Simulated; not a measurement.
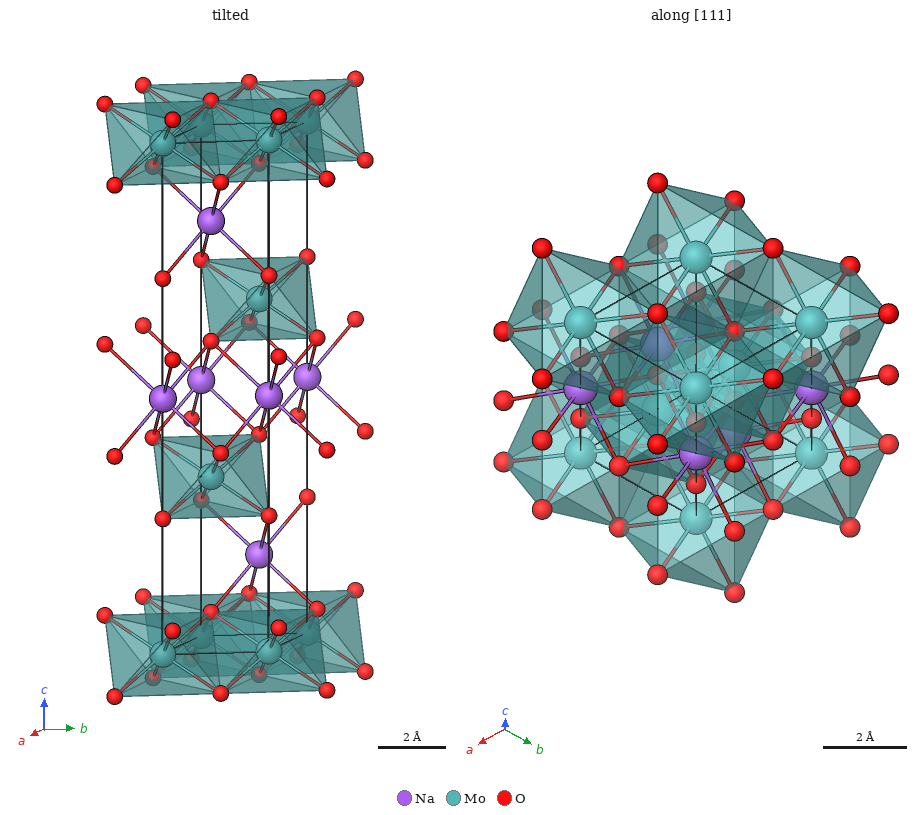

Shown here is a polyhedral view of the crystal, taken slightly off an axis and along [111]. Atoms at the boundary of the conventional unit cell (the box) are drawn once for each face, edge or corner they touch. Some neighbours outside the box are added. Cell: a = 3.234 Å, b = 3.234 Å, c = 15.658 Å, α = 90.00°, β = 90.00°, γ = 120.00°.

Describe the crystal.

Formula: NaMoO$_{2}$. The space group is R-3m (No. 166); the lattice is rhombohedral (trigonal R). Prototype: α-NaFeO₂ type. Cell content 3 Na, 3 Mo, 6 O; Z = 3. The polyhedra are MoO6 octahedra; they share edges. Each Na atom is coordinated by six O in a distorted octahedral arrangement at about 2.4 Å. Each Mo has six O in a distorted octahedral arrangement at about 2.2 Å. The O atoms are each bonded to three Na and three Mo in a distorted octahedral arrangement (about 2.4 Å to Na, 2.2 Å to Mo). Some metal-metal contacts may not be counted. With all bonds counted the structure is a three-dimensional framework. Leaving out the bonds to Na, what remains is MoO2 layers parallel to (001).

Starting structure: a structure listed in the Materials Project. Earlier steps of the study may have refined or changed the cell and positions. The program was used for an electronic-structure calculation on it.

Timing: the run behind this (4 atoms in its input) took 3.9 min of wall time on 2 threads of Arm Neoverse V2, with a peak memory of 1 GiB. The command was `dft run input.yaml --threads 2 --pin off --max-ram 6144MiB --backend cpu --events-out ev --progress --plain --runs-dir out`. The host was shared with other jobs. The program was a development build.
